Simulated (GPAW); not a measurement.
# LaSb (P4/mmm) in GPAW: reference runs

Reference runs on LaSb: the cell as given.

Program: GPAW 26.7.0. These are calculated values, not measurements. Logs are shortened: lines on timing, memory, paths and dates and some standing lists are left out, and cuts for length are marked. The log counts tension as positive stress, the text compression.

## (1) Starting point

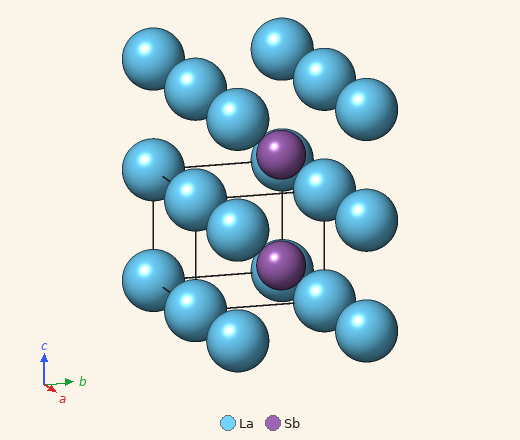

The structure, seen slightly off an axis (lanthanum blue, antimony purple).

The cell comes from a database or a generator and needn't be the stable form of this composition.

## (2) Single point, PBE

run.py reads:

```python
from ase import Atoms
from ase.dft.bandgap import bandgap
from ase.io import write
from ase.units import Bohr, GPa
from gpaw import GPAW, PW
from gpaw.elf import elf_from_dft_calculation

atoms = Atoms(['La', 'Sb'],
              cell=[[4.170496, 0.0, 0.0],
                    [0.0, 4.170496, 0.0],
                    [0.0, 0.0, 3.503707]],
              scaled_positions=[[0.0, 0.0, 0.0],
                                [0.5, 0.5, 0.5]],
              pbc=True)

calc = GPAW(mode=PW(800),
            xc='PBE',
            kpts={'size': (7, 7, 8), 'gamma': True},
            occupations={'name': 'fermi-dirac', 'width': 0.05},
            nbands=27,
            convergence={'density': 1e-05, 'energy': 1e-05},
            maxiter=150,
            txt='gpaw.txt')
atoms.calc = calc
energy = atoms.get_potential_energy()
forces = atoms.get_forces()
stress = atoms.get_stress()
calc.write('gs.gpw')
write('result.traj', atoms)
print(f'Energy: {energy:.6f} eV')
print('Forces (eV/A):')
print(forces.round(4))
print('Stress (GPa):', (stress / GPa).round(3))
print('Fermi level:', round(calc.get_fermi_level(), 4), 'eV')
print(f'Gap: {bandgap(calc)[0]:.4f} eV, direct: {bandgap(calc, direct=True)[0]:.4f} eV')

# fields on the real-space grid
write('density.cube', atoms, data=calc.get_pseudo_density() * Bohr**3)
write('potential.cube', atoms, data=calc.get_electrostatic_potential())
write('elf.cube', atoms, data=elf_from_dft_calculation(calc).data)
```

Potentials or basis: GPAW PAW data sets (gpaw-data 1.2.1), pw.

Launch:

```
$ OMP_NUM_THREADS=1 python run.py
```

gpaw.txt:

```text
__  _  _
 | _ |_)|_||  |
 |__||  | ||/\| - 26.7.0

Input parameters:
  mode=PW(ecut=800.0),
  convergence={'density': 1e-05, 'energy': 1e-05},
  kpts=MonkhorstPack(size=(7, 7, 8), gamma=True),
  maxiter=150,
  nbands=27,
  occupations=Occupations(name='fermi-dirac', width=0.05),
  xc=XC(name='PBE')

Diagonalizing LCAO Hamiltonian
Converting LCAO to pw mode
    .---------.
   /|         |
  / |         |
 *  |   Sb    |
 |  .---------.
 | /         /
 |/         /
 La--------*

Atoms  # Å, Bohr magnetons
|   | symbol |        x |        y |        z |    initial magnetic moments |
|---|--------|----------|----------|----------|-----------------------------|
| 0 |     La | 0.000000 | 0.000000 | 0.000000 | ( 0.0000,  0.0000,  0.0000) |
| 1 |     Sb | 2.085248 | 2.085248 | 1.751853 | ( 0.0000,  0.0000,  0.0000) |

Unit cell  # Å
| periodic |        x |        y |        z |  lengths |    angles |
|----------|----------|----------|----------|----------|-----------|
|      yes | 4.170496 | 0.000000 | 0.000000 | 4.170496 | 90.000000 |
|      yes | 0.000000 | 4.170496 | 0.000000 | 4.170496 | 90.000000 |
|      yes | 0.000000 | 0.000000 | 3.503707 | 3.503707 | 90.000000 |

Number of symmetries: 16
Symmetry operations  # r_c * U_cc + t_c -> r_c
|    | kind |            matrix            |
|----|------|------------------------------|
|  0 |  E   |  1, 0, 0,  0, 1, 0,  0, 0, 1 |
|  1 |  σ   |  1, 0, 0,  0, 1, 0,  0, 0,-1 |
|  2 |  σ   |  1, 0, 0,  0,-1, 0,  0, 0, 1 |
|  3 |  C2  |  1, 0, 0,  0,-1, 0,  0, 0,-1 |
|  4 |  σ   |  0, 1, 0,  1, 0, 0,  0, 0, 1 |
|  5 |  C2  |  0, 1, 0,  1, 0, 0,  0, 0,-1 |
|  6 |  C4  |  0, 1, 0, -1, 0, 0,  0, 0, 1 |
|  7 |  S4  |  0, 1, 0, -1, 0, 0,  0, 0,-1 |
|  8 |  C4  |  0,-1, 0,  1, 0, 0,  0, 0, 1 |
|  9 |  S4  |  0,-1, 0,  1, 0, 0,  0, 0,-1 |
| 10 |  σ   |  0,-1, 0, -1, 0, 0,  0, 0, 1 |
| 11 |  C2  |  0,-1, 0, -1, 0, 0,  0, 0,-1 |
| 12 |  σ   | -1, 0, 0,  0, 1, 0,  0, 0, 1 |
| 13 |  C2  | -1, 0, 0,  0, 1, 0,  0, 0,-1 |
| 14 |  C2  | -1, 0, 0,  0,-1, 0,  0, 0, 1 |
| 15 |  i   | -1, 0, 0,  0,-1, 0,  0, 0,-1 |

BZ-sampling:
  Number of BZ points: 392
  Number of IBZ points: 50

  Monkhorst-Pack size: [7, 7, 8]
  Monkhorst-Pack shift: [0.0, 0.0, 0.0625]

K-points  # in reciprocal-cell coordinates
|     |                                coordinates |     weight |
|-----|--------------------------------------------|------------|
|   0 | (  0.00000000,   0.00000000,   0.00000000) | 0.00255102 |
|   1 | (  0.00000000,   0.00000000,   0.12500000) | 0.00510204 |
|   2 | (  0.00000000,   0.00000000,   0.25000000) | 0.00510204 |
|   3 | (  0.00000000,   0.00000000,   0.37500000) | 0.00510204 |
|   4 | (  0.00000000,   0.00000000,   0.50000000) | 0.00255102 |
|   5 | (  0.14285714,   0.00000000,   0.00000000) | 0.01020408 |
|   6 | (  0.14285714,   0.00000000,   0.12500000) | 0.02040816 |
|   7 | (  0.14285714,   0.00000000,   0.25000000) | 0.02040816 |
|   8 | (  0.14285714,   0.00000000,   0.37500000) | 0.02040816 |
|   9 | (  0.14285714,   0.00000000,   0.50000000) | 0.01020408 |
| ... |                                            |            |
|  49 | (  0.42857143,   0.42857143,   0.50000000) | 0.01020408 |

Plane wave coefficients: 3164
Cutoff: 800.0 eV

Spin-components: 1 (collinear spins)
Bands:           27
Projectors:      14
Spin-degeneracy: 2
Datatype:        complex128

Parallelization:
  kpt:    1
  domain: 1
  band:   1

Density:
  Valence electrons: 26.0
  Components: 1
  Grid points: [28 28 24]
  Charge: 0.0  # |e|

Potential:
  Grid points: [28 28 24]

species:
  La:
    name:    Lanthanum
    Z:       57.0
    valence: 11
    core:    46
    charge:  0.0  # [|e|]
    compensation charges:
      type: gauss
      rc: 0.35  # [Å]
      lmax: 2
    cutoffs:
      filter: 1.17  # [Å]
      core: 2.19  # [Å]
    projectors
    | kind |    occ | energy [eV] | rcut [Å] |
    |------|--------|-------------|----------|
    |   5s |  2.000 |     -38.923 |    1.164 |
    |   6s |  2.000 |      -3.679 |    1.164 |
    |   5p |  6.000 |     -22.400 |    1.164 |
    |   6p |  0.000 |      -1.352 |    1.164 |
    |   5d |  1.000 |      -3.090 |    1.164 |
    |   4f |  0.000 |      -4.340 |    1.164 |
    |    d |        |      24.122 |    1.164 |
    |    f |        |      22.872 |    1.164 |

    Using partial waves for La as LCAO basis

  Sb:
    name:    Antimony
    Z:       51.0
    valence: 15
    core:    36
    charge:  0.0  # [|e|]
    compensation charges:
      type: gauss
      rc: 0.36  # [Å]
      lmax: 2
    cutoffs:
      filter: 2.23  # [Å]
      core: 2.23  # [Å]
    projectors
    | kind |    occ | energy [eV] | rcut [Å] |
    |------|--------|-------------|----------|
    |   5s |  2.000 |     -12.815 |    1.154 |
    |   5p |  3.000 |      -4.830 |    1.233 |
    |   4d | 10.000 |     -33.514 |    1.196 |
    |    s |        |      14.396 |    1.154 |
    |    p |        |      22.381 |    1.233 |
    |    d |        |      -6.303 |    1.196 |

    Using partial waves for Sb as LCAO basis

Reference energy: -407394.680969  # eV

eigensolver:
  PPCG
  Converge bands: occupied
  niter=2

density mixing:
  MSR1-Mixer
  Pratt-step length: 0.05
  Maximum mixing coefficient: 0.75
  Old densities: 10
  SVD Regularization: 0.005
  Good broyden scale: 1.0
  Trust region scale: 1.0
  Backstep threshold: 4.0
  History deletion threshold: 6.0
  Fourier metric: weight=20.0, sigma=0.015

occupation numbers:
  Fermi-Dirac:
    width: 0.0500  # eV

poisson solver:
  ecut: 6400.0  # eV

xc functional:
  name: PBE with 2 nearest neighbor stencil

convergence criteria:
- Maximum integral of absolute [dens]ity change: 1e-05 electrons / valence electron
- Maximum [total energy] change in last 3 cyles: 1e-05 eV / valence electron
- Maximum integral of absolute [eigenst]ate change: 4e-08 eV^2 / valence electron
maximum number of iterations: 150

SCF iterations
|iter     | |      energy | eigst |  dens |
|---------|-|-------------|-------|-------|
|iter:   1| |  -11.291318 | +0.24 |       |
|iter:   2| |  -11.276639 | -2.35 | -1.46 |
|iter:   3| |  -11.217472 | -2.08 | -1.50 |
|iter:   4| |  -11.219602 | -3.27 | -2.12 |
|iter:   5| |  -11.220530 | -3.85 | -2.49 |
|iter:   6| |  -11.220289 | -4.21 | -2.68 |
|iter:   7| |  -11.220324c| -5.54 | -3.41 |
|iter:   8| |  -11.220323c| -7.07 | -4.25 |
|iter:   9| |  -11.220323c| -7.66c| -4.85 |
|iter:  10| |  -11.220323c| -8.73c| -5.63c|

Converged in 10 steps
Energy contributions relative to reference atoms: (reference = -407394.680969)

Energy contributions:
  Kinetic:           9.764382
  Coulomb:          -7.492575
  Zero:             -0.301020
  External:          0.000000
  Xc:              -13.185602
  Entropy:          -0.011017
  Spinorbit:         0.000000
  ----------------------------
  Free energy:     -11.225831
  Extrapolated:    -11.220323

dipole moment: (-26.653245, -26.653245, -22.391859)  # |e|*Ang

Fermi level: 9.616
Eigenvalues  # (at kpt = [0.000, 0.000, 0.000])
| band index |      eig [eV] | occ [0-2] |
|------------|---------------|-----------|
|          0 |       -23.441 |     2.000 |
|        ... |               |           |
|          6 |        -7.068 |     2.000 |
|          7 |        -7.068 |     2.000 |
|          8 |        -6.502 |     2.000 |
|          9 |        -0.579 |     2.000 |
|         10 |         8.583 |     2.000 |
|         11 |         8.709 |     2.000 |
[... 8 lines left out ...]
|         20 |        11.964 |     0.000 |
|         21 |        12.121 |     0.000 |
|        ... |               |           |
|         26 |        17.744 |     0.000 |

No gap
No difference between direct/indirect transitions

Forces  # eV/Ang
|        x |       y |       z |
|----------|---------|---------|
| -0.00000 | 0.00000 | 0.00000 |  # La   0
|  0.00000 | 0.00000 | 0.00000 |  # Sb   1

Stress tensor  # eV/Ang^3
|         x |         y |        z |
|-----------|-----------|----------|
| -0.000118 |  0.000000 | 0.000000 |
|  0.000000 | -0.000118 | 0.000000 |
|  0.000000 |  0.000000 | 0.002399 |

# Writing to gs.gpw (mode='')
```

Run time: 42 s. Hardware: 1 thread of AMD EPYC 9B14 (Zen 4), shared host; peak memory 0.28 GiB.

Results:

```yaml
Free_energy: -11.2258 eV
Pressure: -0.1 GPa
Band_gap_on_the_k_mesh: none (metal or under the smearing width)
```

Levels at points of the mesh, in eV from the Fermi level:
```tsv
k point	band 9	band 10	band 11	band 12	band 13	band 14	band 15	band 16	band 17	band 18
(0.00, 0.00, 0.00)	-16.12	-10.19	-1.03	-0.91	-0.60	-0.60	1.25	1.61	1.61	1.84
(0.00, 0.00, 0.50)	-16.51	-8.21	-4.62	-1.41	-1.41	0.32	1.25	1.65	1.71	1.71
```

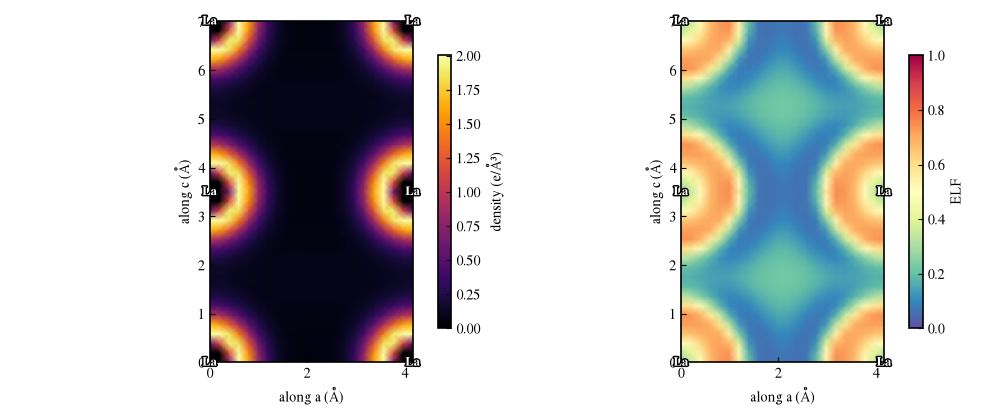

Density (left) and ELF (right) in the ac plane at y = 0.000 (fractional), which holds La. Only atoms in the plane are labelled. Both are smooth PAW fields of the valence electrons: close to the nuclei they are not physical.

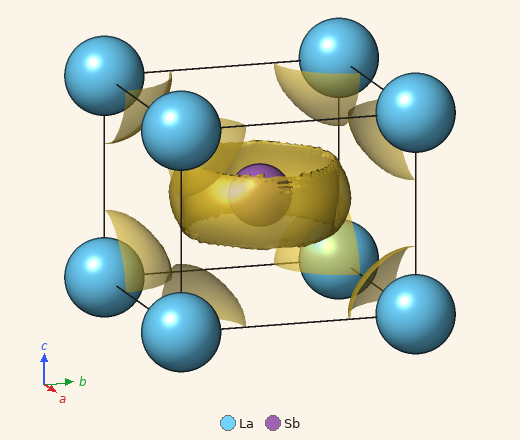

Surface of ELF = 0.60, just under the lower of the main maxima, in one cell; it is cut at the cell's faces.

ELF peaks at 0.66 beside Sb, off the lines to its neighbours, 1.4 Å from Sb.

Caveat: one-centre terms of the f shell are cut off.
